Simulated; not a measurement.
This input was run:

```yaml
crystal:
  lattice:
    - [1.765105025, -6.759281535, 0.0]
    - [1.765105025, 6.759281535, 0.0]
    - [0.0, 0.0, 3.56517397]
  atoms:
    - { symbol: Ti, position: [0.10311808, 0.89688192, 0.25] }
    - { symbol: Ti, position: [0.89688192, 0.10311808, 0.75] }
    - { symbol: Si, position: [0.75031482, 0.24968518, 0.25] }
    - { symbol: Si, position: [0.24968518, 0.75031482, 0.75] }
    - { symbol: Si, position: [0.44174855, 0.55825145, 0.25] }
    - { symbol: Si, position: [0.55825145, 0.44174855, 0.75] }
hamiltonian:
  xc: pbesol
  pseudopotentials: { kind: paw }
  hubbard: { sites: [{ species: Ti, l: d, u_eff: 3.0 }] }
kpoints:
  mp_grid: { grid: [8, 8, 8] }
scf:
  occupations: { method: fermi_dirac, width: 0.05 }
  n_extra_bands: 15
output:
  forces: true
  stress: true
  eigenvalues: true
  dos: { projected: true, de: 0.05, nscf_kmesh: { grid: [12, 12, 12] } }
  write_density: true
  write_potential: true
  elf: true
  volumetric_format: npy
```

System: TiSi₂, space group Cmcm (No. 63), 6 atoms in the primitive cell.

Method: PBEsol, Ti d U = 3 eV, built-in PAW, no spin polarisation, no spin-orbit coupling, 8×8×8 k mesh in the self-consistent step, 420 eV cutoff, Fermi-Dirac smearing of 0.05 eV.

What will the density of states look like?

It is a metal. The density of states at the Fermi level is about 1.5 per eV and cell (mean within 0.25 eV), or 0.26 per atom. By projected weight, the states within 0.3 eV of the Fermi level are Ti d (77 %) and Si p (20 %). Over the range shown, the centre of the Ti d weight lies 0.6 eV above the Fermi level, and about 32 % of the shell is filled. The tallest peak in the window is at 2.1 eV.

The density of states comes from the program's own step for it, whose mesh and broadening can differ from those of the self-consistent step. The PAW data sets were made with another functional. The cell comes from a database of computed structures, and whether it is the stable form of this composition wasn't checked.

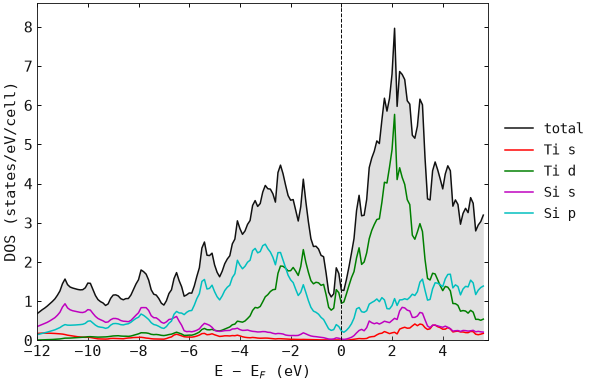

Density of states. Energies are counted from the Fermi level. The partial curves are projected on Löwdin-orthogonalised atomic shells.

Cost: the run behind this (6 atoms in its input) needed 49 s of wall time on 2 threads of AMD EPYC (Zen 3), with a peak memory of 1.1 GiB. Command: `dft run input.yaml --threads 2 --pin off --max-ram 5632MiB --backend cpu --events-out ev --progress --plain --runs-dir out`. The host was shared, and the program was a development build.
